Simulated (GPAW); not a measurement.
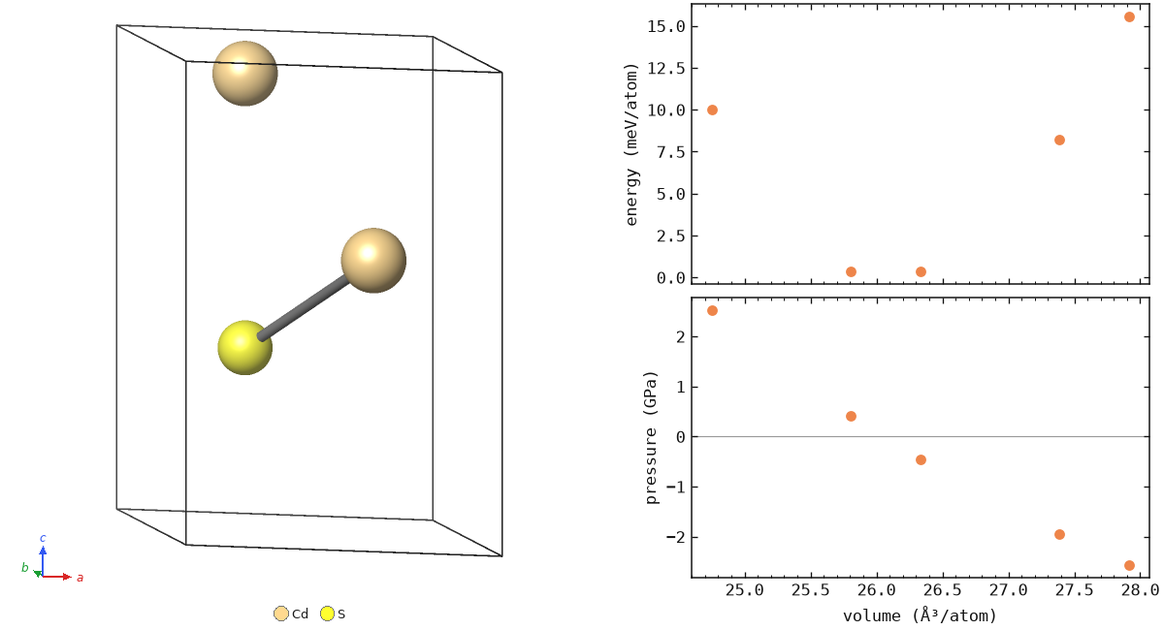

The figure shows the energy and pressure against volume for Cd₂S, space group P3m1 (No. 156). The conventional cell is drawn beside the plot.

Cell as given: a = 3.963 Å, b = 3.963 Å, c = 5.809 Å, α = 90.00°, β = 90.00°, γ = 120.00°; 3 atoms.

Computed with GPAW 26.7.0: PAW DFT in plane waves, on a grid or in atomic orbitals, no spin polarisation; energies at scaled volumes of the given cell, shape and fractions fixed, counted from the fit's minimum, third-order Birch-Murnaghan fit. Level: PBE.

- k mesh: 6×6×4
- occupations: Fermi–Dirac
- smearing width: 0.05 eV
- potentials: GPAW PAW data sets (gpaw data 1.2.1)
- wave cutoff: 600 eV
- program settings: basis pw

The points at volume 25.28 Å³/atom and 26.86 Å³/atom are left out of the plot. What values does the calculation give there?

| volume (Å³/atom) | energy (meV/atom) | pressure (GPa) |
| --- | --- | --- |
| 25.28 | 3.46 | 1.41 |
| 26.86 | 3.09 | −1.25 |

Limits of the calculation: the atomic fractions, and in a volume scan the shape, are frozen while scaling, which makes layered, chain and framework solids too stiff.

The PBE equation of state behind this (3 atoms in its input) took 3.5 min on one thread of Arm Neoverse V2. The host was shared with other jobs, which can slow a run.
